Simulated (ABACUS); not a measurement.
**Electronic-structure run of Cl (part 1 of 2)**

System: Cl (4 atoms in the cell).
Method: Kohn-Sham DFT of a periodic cell, LDA, SG15 ONCV 1.2 PBE, no spin polarisation (ABACUS 3.10.1).

The structure derives from an entry of the Crystallography Open Database. It belongs to a series of runs on one base structure; here: functional = LDA.

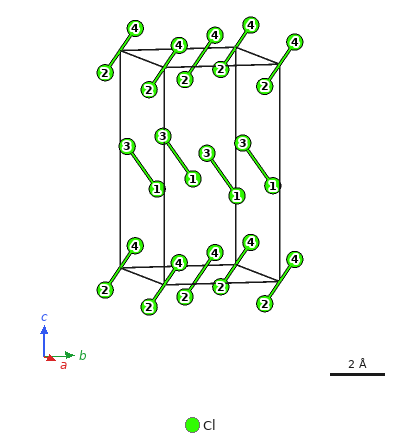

Figure 1. The structure (ball-and-stick view of the cell 2 times as large as that of the calculation, set on its symmetry axes, seen slightly off an axis; atoms are numbered from 1 in the order of the input). An atom can appear more than once, as a periodic image. Near neighbours in the periodic cell (some may lie outside the picture): Cl has 1 Cl at 2.02 Å.

Input file:
```
INPUT_PARAMETERS
suffix              Cl
calculation         scf
basis_type          pw
pseudo_dir          ./
symmetry            1
dft_functional      pz
ecutwfc             60
pseudo_rcut         7
nspin               1
nbands              24
ks_solver           dav
smearing_method     fd
smearing_sigma      0.00367493
scf_thr             1e-08
scf_nmax            100
mixing_type         broyden
mixing_beta         0.7
cal_force           1
cal_stress          1
out_chg             1
out_pot             2
out_elf             1
```

File STRU:
```
ATOMIC_SPECIES
Cl 35.4500 Cl_ONCV_PBE-1.2.upf

LATTICE_CONSTANT
7.3075308520

LATTICE_VECTORS
0.8132964174 -0.5818495832 0.0000000000
0.8132964174 0.5818495832 0.0000000000
0.0000000000 0.0000000000 2.1231044791

ATOMIC_POSITIONS
Cartesian

Cl
0.0
4
0.8132964174 0.1512808916 0.8492417916 1 1 1
0.8132964174 0.4305686916 1.9107940312 1 1 1
0.8132964174 -0.1512808916 1.2738626875 1 1 1
0.8132964174 -0.4305686916 0.2123104479 1 1 1
```

File KPT:
```
K_POINTS
0
Gamma
5 5 3 0 0 0
```

Machine: 4 threads of AMD EPYC (Zen 5), 32 GiB of memory available, shared host.

Run as:
```bash
OMP_NUM_THREADS=1 mpirun -np 4 abacus > log
```

Output:
```
ABACUS v3.10.1

               Atomic-orbital Based Ab-initio Computation at UStc

 ------------------------------------------------------------------------------------

 READING GENERAL INFORMATION
                           global_out_dir = OUT.Cl/
                           global_in_card = INPUT
                               pseudo_dir = ./
                              orbital_dir =
                                    DSIZE = 4
                                    GSIZE = 1

 READING UNITCELL INFORMATION
                                    ntype = 1
                  lattice constant (Bohr) = 7.30753
              lattice constant (Angstrom) = 3.86698

 READING ATOM TYPE 1
                               atom label = Cl
                      L=0, number of zeta = 1
                      L=1, number of zeta = 1
                      L=2, number of zeta = 1
             number of atom for this type = 4

                        TOTAL ATOM NUMBER = 4
CARTESIAN COORDINATES ( UNIT =       7.307530852000 Bohr ).
    atom                   x                   y                   z     mag                  vx                  vy                  vz
tauc_Cl1            0.8132964174        0.1512808916        0.8492417916  0.0000        0.0000000000        0.0000000000        0.0000000000
tauc_Cl2            0.8132964174        0.4305686916        1.9107940312  0.0000        0.0000000000        0.0000000000        0.0000000000
tauc_Cl3            0.8132964174       -0.1512808916        1.2738626875  0.0000        0.0000000000        0.0000000000        0.0000000000
tauc_Cl4            0.8132964174       -0.4305686916        0.2123104479  0.0000        0.0000000000        0.0000000000        0.0000000000

                          Volume (Bohr^3) = 784.103
                             Volume (A^3) = 116.192

 Lattice vectors: (Cartesian coordinate: in unit of a_0)
            +0.813296            -0.58185                  +0
            +0.813296            +0.58185                  +0
                   +0                  +0             +2.1231
 Reciprocal vectors: (Cartesian coordinate: in unit of 2 pi/a_0)
            +0.614782           -0.859329                  +0
            +0.614782           +0.859329                  -0
                   -0                  -0           +0.471008
 The esolver type has been set to : ksdft_pw

                PAO radial cut off (Bohr) = 7

 Read in pseudopotential file is Cl_ONCV_PBE-1.2.upf
                     pseudopotential type = NC
          exchange-correlation functional = PBE
                 nonlocal core correction = 0
                        valence electrons = 7
                                     lmax = 1
                           number of zeta = 0
                     number of projectors = 4
                           L of projector = 0
                           L of projector = 0
                           L of projector = 1
                           L of projector = 1
 XC functional updated to : pz
          exchange-correlation functional = PZ
     initial pseudo atomic orbital number = 0

 SETUP THE ELECTRONS NUMBER
            electron number of element Cl = 7
      total electron number of element Cl = 28
            AUTOSET number of electrons:  = 28
                           occupied bands = 14
                                   NBANDS = 24
                                   NLOCAL = 36

 SETUP THE PLANE WAVE BASIS
 energy cutoff for charge/potential (unit:Ry) = 240
            fft grid for charge/potential = [ 40, 40, 80 ]
                        fft grid division = [ 1, 1, 1 ]
        big fft grid for charge/potential = [ 40, 40, 80 ]
                                     nbxx = 32000
                                     nrxx = 32000

 SETUP PLANE WAVES FOR CHARGE/POTENTIAL
                    number of plane waves = 49161
                         number of sticks = 961

 PARALLEL PW FOR CHARGE/POTENTIAL
     PROC   COLUMNS(POT)             PW
        1            240          12290
        2            240          12290
        3            240          12290
        4            241          12291
 --------------- sum -------------------
        4            961          49161
                            number of |g| = 4515
                                  max |g| = 324.55
                                  min |g| = 2.95378

----------- Double Check Mixing Parameters Begin ------------
mixing_type: broyden
mixing_beta: 0.7
mixing_gg0: 1
mixing_gg0_min: 0.1
mixing_ndim: 8
----------- Double Check Mixing Parameters End ------------

 LATTICE VECTORS: (CARTESIAN COORDINATE: IN UNIT OF A0)
            +0.813296            -0.58185                  +0
            +0.813296            +0.58185                  +0
                   +0                  +0             +2.1231
                       right hand lattice = 1
                                   NORM_A = 1
                                   NORM_B = 1
                                   NORM_C = 2.1231
                           ALPHA (DEGREE) = 90
                           BETA  (DEGREE) = 90
                           GAMMA (DEGREE) = 71.1615

 The lattice vectors have been changed (STRU_SIMPLE.cif)

(for optimal symmetric configuration:)
                             BRAVAIS TYPE = 11
                     BRAVAIS LATTICE NAME = 11. Orthorhombic C (base-centered)
                                    ibrav = 11
                                    IBRAV = 11
                                  BRAVAIS = BASE CENTERED ORTHORHOMBIC CELL
                       LATTICE CONSTANT A = 1.1637
                                B/A RATIO = 1.39778
                                C/A RATIO = 1.82444
Original cell was already a primitive cell.
                        ROTATION MATRICES = 8
              PURE POINT GROUP OPERATIONS = 4
                   SPACE GROUP OPERATIONS = 8
                                       C2 = 1
                                       C3 = 0
                                       C4 = 0
                                       C6 = 0
                                       S1 = 1
                                       S3 = 0
                                       S4 = 0
                                       S6 = 0
                              POINT GROUP = C_2h
                                       C2 = 3
                                       C3 = 0
                                       C4 = 0
                                       C6 = 0
                                       S1 = 3
                                       S3 = 0
                                       S4 = 0
                                       S6 = 0
               POINT GROUP IN SPACE GROUP = D_2h

 SETUP K-POINTS
                                    nspin = 1
                   Input type of k points = Monkhorst-Pack(Gamma)
                                   nkstot = 75
                       right hand lattice = 1
(for reciprocal lattice: )
                             BRAVAIS TYPE = 11
                     BRAVAIS LATTICE NAME = 11. Orthorhombic C (base-centered)
                                    ibrav = 11
                       right hand lattice = 1
(for k-lattice: )
                             BRAVAIS TYPE = 11
                     BRAVAIS LATTICE NAME = 11. Orthorhombic C (base-centered)
                                    ibrav = 11
                       right hand lattice = 1
                        ROTATION MATRICES = 8
                               nkstot_ibz = 18
K-POINTS REDUCTION ACCORDING TO SYMMETRY
     IBZ    DIRECT_X    DIRECT_Y    DIRECT_Z  WEIGHT  ibz2bz
       1  0.00000000  0.00000000  0.00000000  0.0133       0
       2  0.20000000  0.00000000  0.00000000  0.0533       1
       3  0.40000000  0.00000000  0.00000000  0.0533       2
       4  0.20000000  0.20000000  0.00000000  0.0267       6
       5  0.40000000  0.20000000  0.00000000  0.0533       7
       6 -0.20000000  0.40000000  0.00000000  0.0533       8
       7 -0.20000000  0.20000000  0.00000000  0.0267       9
       8  0.40000000  0.40000000  0.00000000  0.0267      12
       9 -0.40000000  0.40000000  0.00000000  0.0267      13
      10  0.00000000  0.00000000  0.33333333  0.0267      25
      11  0.20000000  0.00000000  0.33333333  0.1067      26
      12  0.40000000  0.00000000  0.33333333  0.1067      27
      13  0.20000000  0.20000000  0.33333333  0.0533      31
      14  0.40000000  0.20000000  0.33333333  0.1067      32
      15 -0.20000000  0.40000000  0.33333333  0.1067      33
      16 -0.20000000  0.20000000  0.33333333  0.0533      34
      17  0.40000000  0.40000000  0.33333333  0.0533      37
      18 -0.40000000  0.40000000  0.33333333  0.0533      38

                               nkstot now = 18
[... K-POINTS DIRECT COORDINATES: 18 rows ...]

           k-point number in this process = 18
       minimum distributed K point number = 18
[... stars of the k points ...]

[... K-POINTS CARTESIAN COORDINATES: 18 rows ...]

[... K-POINTS DIRECT COORDINATES: 18 rows ...]

 SETUP PLANE WAVES FOR WAVE FUNCTIONS
     energy cutoff for wavefunc (unit:Ry) = 60
              fft grid for wave functions = [ 40, 40, 80 ]
                    number of plane waves = 7757
                         number of sticks = 281

 PARALLEL PW FOR WAVE FUNCTIONS
     PROC   COLUMNS(POT)             PW
        1             70           1938
        2             70           1938
        3             70           1938
        4             71           1943
 --------------- sum -------------------
        4            281           7757

 SETUP NONLOCAL PSEUDOPOTENTIALS IN PLANE WAVE BASIS
 Cl non-local projectors:
 projector 1 L=0
 projector 2 L=0
 projector 3 L=1
 projector 4 L=1
      TOTAL NUMBER OF NONLOCAL PROJECTORS = 32

 Init Non-Local PseudoPotential table :
 Init Non-Local-Pseudopotential done.

                                     npwx = 1557

 -------------------------------------------
 SELF-CONSISTENT
 -------------------------------------------
                                 init_chg = atomic

 PW ALGORITHM --------------- ION=   1  ELEC=   1--------------------------------
 Notice: Threshold on eigenvalues was too large.
 hsover_error=0.28 > DRHO=0.114135
 Origin diag ethr = 0.01
 New diag ethr = 0.000407626

 Density error is 0.109402686406
                          Error Threshold = 0.000407625982388
----------------------------------------------------------
     Energy           Rydberg                 eV
----------------------------------------------------------
 E_KohnSham     -120.4016458301      -1638.1484318674
 E_Harris       -121.3644154022      -1651.2475839089
 E_Fermi        0.1433620807         1.9505411749
----------------------------------------------------------

 PW ALGORITHM --------------- ION=   1  ELEC=   2--------------------------------

 Density error is 0.0062102908378
                          Error Threshold = 0.000390723880021
----------------------------------------------------------
     Energy           Rydberg                 eV
----------------------------------------------------------
 E_KohnSham     -120.4075609870      -1638.2289117062
 E_Harris       -120.3498194715      -1637.4432980838
 E_Fermi        0.1081465450         1.4714092314
----------------------------------------------------------

 PW ALGORITHM --------------- ION=   1  ELEC=   3--------------------------------

 Density error is 0.000173650252833
                          Error Threshold = 2.2179610135e-05
----------------------------------------------------------
     Energy           Rydberg                 eV
----------------------------------------------------------
 E_KohnSham     -120.4087175664      -1638.2446477754
 E_Harris       -120.4794630734      -1639.2071897789
 E_Fermi        0.1087596293         1.4797506707
----------------------------------------------------------
```
